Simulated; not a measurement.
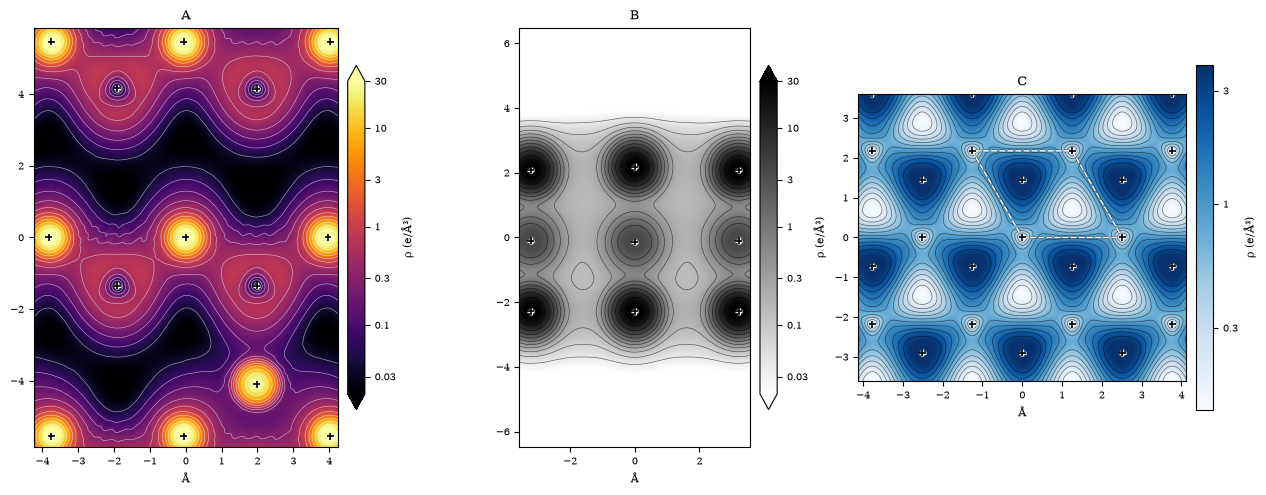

The valence pseudo-density of 3 systems, each on a plane through atoms (crosses mark nuclei in the plane).

Computed with DFT PBE, scalar-relativistic, plane waves, PAW.

System 1: BN, the (001) plane of the conventional cell. Space group P6₃/mmc; a cell that goes back to a database of computed crystals (as listed there, or changed since), not necessarily the ambient phase.

```
B N
1.0
     2.51218    0.00000    0.00000
    -1.25609    2.17561    0.00000
     0.00000    0.00000    8.34316
B N
2 2
Direct
  0.33333 0.66667 0.25000
  0.66667 0.33333 0.75000
  0.33333 0.66667 0.75000
  0.66667 0.33333 0.25000
```

System 2: HfN (slab), the (100) plane of the calculation cell, a cut from vacuum to vacuum. Not relaxed (largest force 1.3 eV/Å).

```cif
data_structure
_symmetry_space_group_name_H-M 'P 1'
_symmetry_Int_Tables_number 1
_cell_length_a 6.4316
_cell_length_b 6.4316
_cell_length_c 22.5478
_cell_angle_alpha 90.000
_cell_angle_beta 90.000
_cell_angle_gamma 90.000
_cell_volume 932.69
loop_
_atom_site_label
_atom_site_type_symbol
_atom_site_fract_x
_atom_site_fract_y
_atom_site_fract_z
_atom_site_occupancy
Hf1 Hf 0.25000 0.25000 0.35480 1
Hf2 Hf 0.25000 0.75000 0.35480 1
Hf3 Hf 0.75000 0.25000 0.35480 1
Hf4 Hf 0.75000 0.75000 0.35480 1
N1 N 0.50000 0.50000 0.35480 1
N2 N 0.50000 0.00000 0.35480 1
N3 N 0.00000 0.50000 0.35480 1
N4 N 0.00000 0.00000 0.35480 1
Hf5 Hf 0.50138 0.49862 0.45452 1
Hf6 Hf 0.50139 0.00133 0.45452 1
Hf7 Hf 0.99867 0.49861 0.45452 1
Hf8 Hf 0.99867 0.00133 0.45452 1
N5 N 0.75003 0.74997 0.45196 1
N6 N 0.75002 0.24998 0.45000 1
N7 N 0.25003 0.74997 0.45173 1
N8 N 0.25003 0.24997 0.45196 1
Hf9 Hf 0.75005 0.74993 0.54872 1
Hf10 Hf 0.75007 0.24993 0.55291 1
Hf11 Hf 0.25005 0.74995 0.54878 1
Hf12 Hf 0.25007 0.24995 0.54872 1
N9 N 0.00225 0.99775 0.55765 1
N10 N 0.00222 0.50212 0.55765 1
N11 N 0.49788 0.99778 0.55765 1
N12 N 0.49790 0.50210 0.55766 1
```

System 3: MgGa₈P₈ (cell charge +2, with a compensating background) (cell with a defect), the (11̄0) plane of the calculation cell. 

Q: Which map belongs to which system?

A: Panel A is system 3, MgGa₈P₈: the plane holds Ga, P and Mg. Ga–P (2.26 Å): ρ is about 0.64 e/Å³ halfway. Panel B is system 2, HfN: the plane holds Hf and N. Hf–N (2.15 Å): the density is about 0.69 e/Å³ at the midpoint. Panel C is system 1, BN: the plane holds B and N. B–N (1.45 Å): ρ at the midpoint is about 1.8 e/Å³.

Wall-clock times: PBE cell relaxation (4 atoms), 1.4 s on 4 threads of Arm Neoverse V1; PBE single point (24 atoms), 20 s on 4 threads of Intel Xeon 6975P-C (Granite Rapids); PBE relaxation (17 atoms), 28 s on 4 threads of Arm Neoverse V1. Launch command of the longest: `dft run input.yaml --threads 4 --pin off --max-ram 8192MiB --backend cpu --events-out ev --progress --plain --runs-dir out`. Each time covers all that its run computed. The hosts were shared, so the times are rough. The program was a development build.
